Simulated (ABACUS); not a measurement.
**Ta: 7 runs along one coordinate**

System: Ta (1 atom in the cell).
Method: Kohn-Sham DFT of a periodic cell, PBE, PseudoDojo NC SR 0.4.1 PBE standard, no spin polarisation (ABACUS 3.10.1).

The 7 runs differ only in the geometry, by an even scaling of the cell at fixed fractional positions. The structure derives from an entry of the Crystallography Open Database.

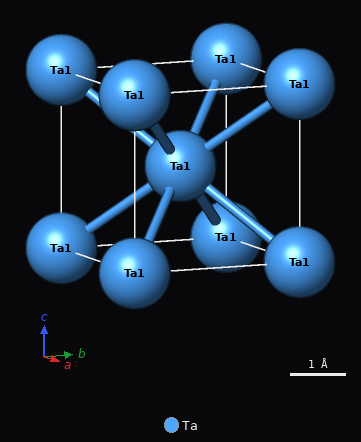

Figure 1. The structure of run 4 (ball-and-stick view of the cell 2 times as large as that of the calculation, set on its symmetry axes, seen slightly off an axis; atoms are numbered from 1 in the order of the input).

**Input of run 4**
```
INPUT_PARAMETERS
suffix              Ta
calculation         scf
basis_type          lcao
pseudo_dir          ./
orbital_dir         ./
symmetry            1
dft_functional      pbe
ecutwfc             100
pseudo_rcut         10
nspin               1
nbands              11
ks_solver           genelpa
smearing_method     fd
smearing_sigma      0.00367493
scf_thr             1e-07
scf_nmax            100
mixing_type         broyden
mixing_beta         0.7
cal_force           1
cal_stress          1
out_mul             1
```

**File STRU of run 4**
```
ATOMIC_SPECIES
Ta 180.9479 Ta.upf

NUMERICAL_ORBITAL
Ta_confined-atom_7au_3s2p2d1f.orb

LATTICE_CONSTANT
1.8897261246

LATTICE_VECTORS
-1.6512800000 1.6512800000 1.6512800000
1.6512800000 -1.6512800000 1.6512800000
1.6512800000 1.6512800000 -1.6512800000

ATOMIC_POSITIONS
Direct

Ta
0.0
1
0.0000000000 0.0000000000 0.0000000000 1 1 1
```

**File KPT of run 4**
```
K_POINTS
0
Gamma
11 11 11 0 0 0
```

Command:
```bash
OMP_NUM_THREADS=1 mpirun -np 4 abacus > log
```

Run 2 differs from it as follows:
```diff
--1.6512800000 1.6512800000 1.6512800000
-1.6512800000 -1.6512800000 1.6512800000
-1.6512800000 1.6512800000 -1.6512800000
+-1.6289626696 1.6289626696 1.6289626696
+1.6289626696 -1.6289626696 1.6289626696
+1.6289626696 1.6289626696 -1.6289626696
```

**Results, with one run withheld**

```csv
run,volume per atom (Å³),"free energy per atom, from the lowest run given (meV)",pressure (GPa)
1,16.930,67.63,17.58
2,17.290,?,?
3,17.650,12.81,7.18
4,18.010,1.70,2.78
5,18.371,0.00,−1.17
6,18.731,6.70,−4.74
7,19.091,21.04,−7.97
```

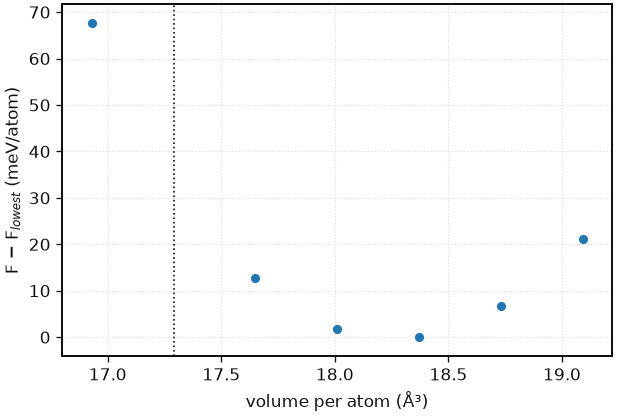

Figure 2. Free energy per atom of the runs given; the dotted line marks run 2.

Fit the runs given and predict run 2.

A cubic polynomial in V^(−2/3) (the Birch–Murnaghan form), fitted to the 6 runs given, misses them by at most 0.02 meV per atom. With x = V^(−2/3) − 0.14502 Å⁻², it reads F = 0.34719 + 1949.5 x + 1.2167e+06 x² + 1.8394e+06 x³ (meV per atom). At run 2 it gives 34.39 meV per atom, and the run itself gives 34.40. The slope of the fit gives a pressure −dF/dV of 12.10 GPa there, and the run prints 12.09 GPa. The fit has its minimum at 18.259 Å³ per atom, where V d²F/dV² gives 197 GPa: the bulk modulus at this level, since symmetry fixes the shape and the positions.

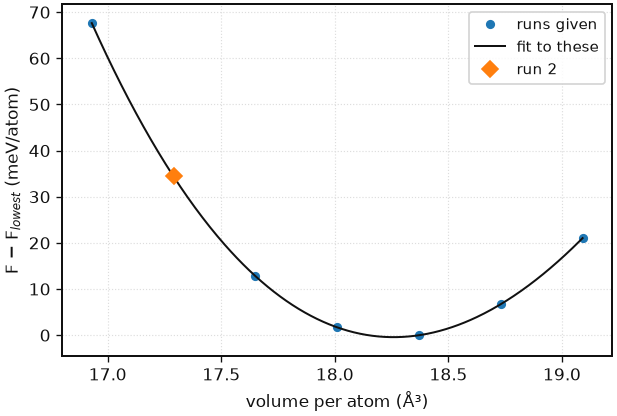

Figure 3. The fit and the withheld run.

**Some lines of the output (run 2)**
```
[...]
                          Volume (Bohr^3) = 116.678
                             Volume (A^3) = 17.2899
 E_Fermi        1.4399946154         19.5921318593
 E_Fermi        1.4231468345         19.3629060405
 E_Fermi        1.4216204787         19.3421389038
 E_Fermi        1.4215497723         19.3411768945
 E_Fermi        1.4215507792         19.3411905936
 E_Fermi        1.4215515763         19.3412014385
 E_KS(sigma->0) -130.2018080832      -1771.4864798344
 E_Fermi        1.4215514214         19.3411993314
 final etot is -1771.4896967 eV
 EFERMI = 19.341199331 eV
 TOTAL-PRESSURE: 120.889516 KBAR
 !FINAL_ETOT_IS -1771.4896966511676055 eV
```

Notes: Points of doubt noted for this run: home made orbitals. Spin–orbit coupling is left out, which matters for Ta.

Wall-clock times: PBE equation of state (6 runs), 2.8 to 3.1 s each; PBE single point, 3 s. They ran on 4 MPI ranks of Intel Xeon at 2.8 GHz (Skylake/Cascade Lake). Each time covers all that its run computed. The hosts were shared, so the times are rough.
